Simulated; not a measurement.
## Run report: Cs2O, single-point calculation

Cs2O (R-3m, 3 atoms in the cell), computed with DFT, LDA, plane waves, PAW, no spin polarisation.

The structure derives from an entry of the Crystallography Open Database.

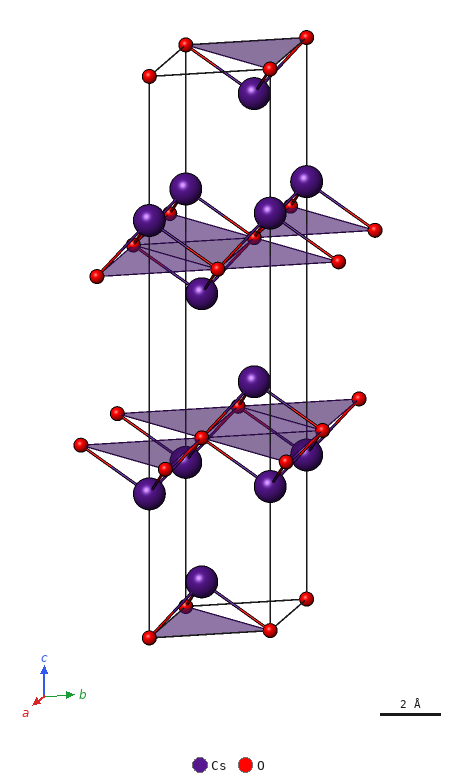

Fig. 1: The structure as given in the input (polyhedral view of the cell 3 times as large as that of the calculation, set on its symmetry axes, seen slightly off an axis; polyhedra are completed across the faces of the cell). An atom can appear more than once, as a periodic image.

## Input file
```yaml
crystal:
  lattice:
    - [2.091801031456, 1.207701888585, 6.550970348565]
    - [-2.091801031456, 1.207701888585, 6.550970348565]
    - [-5.064479864235e-34, -2.415403777222, 6.550970348555]
  atoms:
    - { symbol: Cs, position: [0.2565777177431, 0.2565777177431, 0.2565777177431] }
    - { symbol: Cs, position: [0.7434222822569, 0.7434222822569, 0.7434222822569] }
    - { symbol: O, position: [7.139237567797e-32, 7.123776420049e-32, -1.427096897232e-31] }
basis:
  ecutwfc: 420
  ecutrho_ratio: 4
kpoints:
  mp_grid: { grid: [6, 6, 6] }
hamiltonian:
  xc: lda
scf:
  occupations: { method: gaussian, width: 0.05 }
output:
  forces: true
  stress: true
```

Hardware: 4 threads of Arm Neoverse V1, 24 GiB of memory available, shared host.

Launched with:
```bash
dft run input.yaml --threads 4 --pin off --max-ram 8192MiB --backend cpu --events-out ev --progress --plain --runs-dir out
```

## What the program printed
```
basis.fft_grid_basis auto: the FFT boxes are laid along the combinations [[1, 0, -1], [0, 1, -1], [0, 0, 1]] of the cell's own vectors, 4.184, 4.184 and 6.982 Å long. The dense box has 30×30×48 points. Along the cell's own vectors, as sized, it would have 48×48×48, 2.56 times as many. Of the 12 symmetry operations that the crystal satisfies within crystal.symmetry.tolerance (time reversal apart; of a slab, those that keep its plane) the dense box along the cell's own vectors carries 12, and the one as laid loses 8 of those. basis.fft_grid_basis: typed keeps the cell's own vectors: state it where this run's energies or levels are differenced outside the engine with another run's, or held beside a run that keeps those vectors.
Engine: dft, aarch64-unknown-linux-gnu
Pseudopotentials: kind: paw
Pseudopotential: Cs, paw, valence charge 9, recommended cutoff 420 eV (normal), Cs.paw
Pseudopotential: O, paw, valence charge 6, recommended cutoff 420 eV (normal), O.paw
Functional definition: SPW92
  exchange = slater_x
  correlation = pw_c
Crystal: 3 atoms, lattice volume = 99.297 Å³
Basis set: ecut = 420 eV, 1899 PW (Γ), FFT grids on a1−a3, a2−a3, a3
Bands: 16, of which v1, the nominal top of the filled ones, is band 12 counted from 1 (11 counted from 0)
Symmetry: 12 space group operations
Space group: R-3m (ITA 166), of the structure as read, at distance tolerance 4.6e-5 Å
k-points: 32 of 216
Non-local potential: Cs, projectors of the file, l = 0: 3, l = 1: 2, l = 2: 2, l = 3: 2
Non-local potential: O, projectors of the file, l = 0: 2, l = 1: 2, l = 2: 1
PAW form: soft (Blöchl's): semilocal exchange-correlation on the pseudo side does not see the compensation charge
PAW frozen core: Cs, regenerated for the run's functional, and the local potential with it (the file was generated under x = pbe(κ = 0.804, μ = 0.2195149727645171), c = pbe(β = 0.06672455060314922))
PAW frozen core: O, regenerated for the run's functional, and the local potential with it (the file was generated under x = pbe(κ = 0.804, μ = 0.2195149727645171), c = pbe(β = 0.06672455060314922))
PAW one-centre angular grid: Cs, 194 points (default); XC on 64 Gauss nodes
PAW one-centre angular grid: O, 110 points (default); XC on 64 Gauss nodes
Initial density: superposition of atomic densities (neutral atoms: chi_scale 0, normalization atom), corrected by the library's trained network
Initial wavefunctions: pseudopotential atomic-orbital guess
Functional: x = slater, c = lda
SCF iter   1: F=—  HF=-11565.916955 eV  |F-HF|=—  |Δ(HF+E_count)|=         —  Δρ=1.61e-2  dr2=3.47e-1  ethr=1.77e-3  ⟨swp⟩=7.7  Hψ=3080  notcnv=0
preconditioner: auto → none  [insulator: Δε(μ)=0.552 eV  Ē_g=9.852 eV  σ=0.050 eV  W_gap=1.00  n_scr=16 (ndim 8)  ℏωp=16.7 eV  f_vac=0.046  D(μ)=0.00/eV (n_scr^D=0)  ε∞_Penn≈3.9]
SCF iter   2: F=—  HF=-11566.055797 eV  |F-HF|=—  |Δ(HF+E_count)|=   1.39e-1  Δρ=3.05e-2  dr2=1.07e0  ethr=1.45e-3  ⟨swp⟩=2.5  Hψ=1242  notcnv=0  recentre
SCF iter   3: F=—  HF=-11565.862318 eV  |F-HF|=—  |Δ(HF+E_count)|=   1.93e-1  Δρ=2.05e-3  dr2=2.34e-3  ethr=1.45e-3  ⟨swp⟩=2.2  Hψ=1188  notcnv=0
SCF iter   4: F=—  HF=-11565.861992 eV  |F-HF|=—  |Δ(HF+E_count)|=   3.26e-4  Δρ=1.13e-3  dr2=1.48e-3  ethr=9.73e-6  ⟨swp⟩=2.0  Hψ=1069  notcnv=0
SCF iter   5: F=—  HF=-11565.861742 eV  |F-HF|=—  |Δ(HF+E_count)|=   2.50e-4  Δρ=3.32e-4  dr2=1.53e-4  ethr=6.17e-6  ⟨swp⟩=2.1  Hψ=599  notcnv=0
SCF iter   6: F=—  HF=-11565.861718 eV  |F-HF|=—  |Δ(HF+E_count)|=   2.37e-5  Δρ=4.49e-5  dr2=2.02e-6  ethr=6.39e-7  ⟨swp⟩=2.0  Hψ=622  notcnv=0
SCF iter   7: F=—  HF=-11565.861718 eV  |F-HF|=—  |Δ(HF+E_count)|=   4.31e-7  Δρ=7.00e-6  dr2=6.72e-8  ethr=4.17e-10  ⟨swp⟩=3.4  Hψ=2258  notcnv=0
SCF iter   8: F=-11565.861718 eV  HF=-11565.861718 eV  |F-HF|=1.27e-8  |Δ(HF+E_count)|=   3.75e-9  Δρ=2.64e-6  dr2=1.44e-8  ethr=2.80e-10  ⟨swp⟩=3.0  Hψ=1916  notcnv=0
SCF 1 converged in 8 iterations: F = -11565.861718 eV  dr2 = 1.44e-8
  greatest PAW one-centre occupation: 0.931 electrons in one spin orbital (limit 2), on the Cs atom at site 1 (counted from 0), in its partial waves of l = 0
SCF converged after 8 iterations
Free energy (F): -11565.861718 eV
Harris-Foulkes:  -11565.861718 eV  (|F-HF|=1.27e-8)
Internal energy: -11565.861718 eV  (E = F + TS)
E sigma→0 (E₀):  -11565.861718 eV
Fermi energy:    6.289514 eV
--- Per-component energies (eV) ---
  E_band       = -73.312950
  E_kinetic    = 459.726215
  E_local      = -979.294439  (includes V_loc(G=0)·N_el)
  E_nonlocal   = 115.491736
  E_hartree    = 381.041171
  E_xc         = -420.067927
  E_vxc        = -349.101172  (∫ρ·V_xc dr)
  E_paw        = -9952.197939  (= ΣΔE_a)
  E_vpaw       = -82.215851  (= ΣTr[D̂ρ^β])
  E_aug_tail   = 0.002406  (compensation charges beyond the density's cutoff)
  E_ewald      = -1171.200976
  E_core_change = 0.638034  (= ΣΔE_core)
  E_smearing   = -0.000000  (= −TS)
  E_closure    = 0.000000  (closes the sum)
  Σ components = -11565.861718   (vs F -11565.861718, Δ=0.00e0)
--- Forces (eV/Å), atoms counted from 1 ---
  atom   1  Cs    -0.00000000    -0.00000000     0.28849827
  atom   2  Cs     0.00000000     0.00000000    -0.28849827
  atom   3  O      0.00000000     0.00000000     0.00000000
  max |Σ_I F_I| component: 3.61e-20 eV/Å
--- Stress (GPa, compression-positive) ---
       -2.200057       0.000000       0.000000
        0.000000      -2.200057      -0.000000
        0.000000      -0.000000      -1.801294
  P = ⅓ Tr σ = -2.0671 GPa (-20.671 kbar)
```

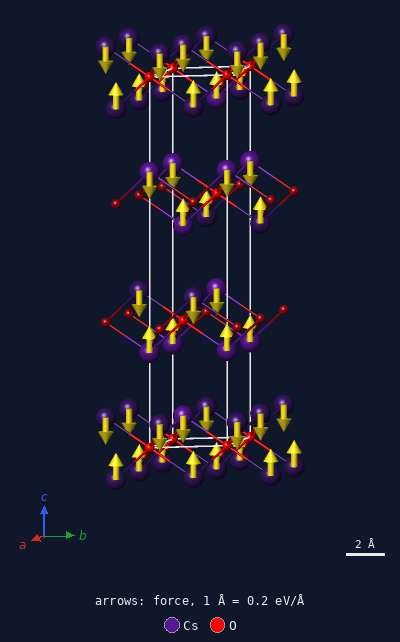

Fig. 2: Forces on the atoms as yellow arrows (ball-and-stick view of the cell 3 times as large as that of the calculation, set on its symmetry axes, seen slightly off an axis; neighbours outside the cell are drawn fainter). The largest act on Cs1, Cs2 (0.29 eV/Å). Atoms are counted from 1 in the order of the input and aren't labelled in the picture. The geometry is not a stationary point of this energy.

## Key numbers

- outcome: converged
- space group (tolerance 0.01 Å): R-3m (166)
- electrons treated: 24
- free energy: −11565.8617 eV
- Fermi energy: 6.290 eV
- pressure: −2.07 GPa
- largest force (length of the vector): 0.288 eV/Å
- wall time: 1.1 s (CPU time 3.6 s)
- peak memory: 0.38 GiB

## Notes

Settings chosen away from the usual ones: hamiltonian.xc = "lda".
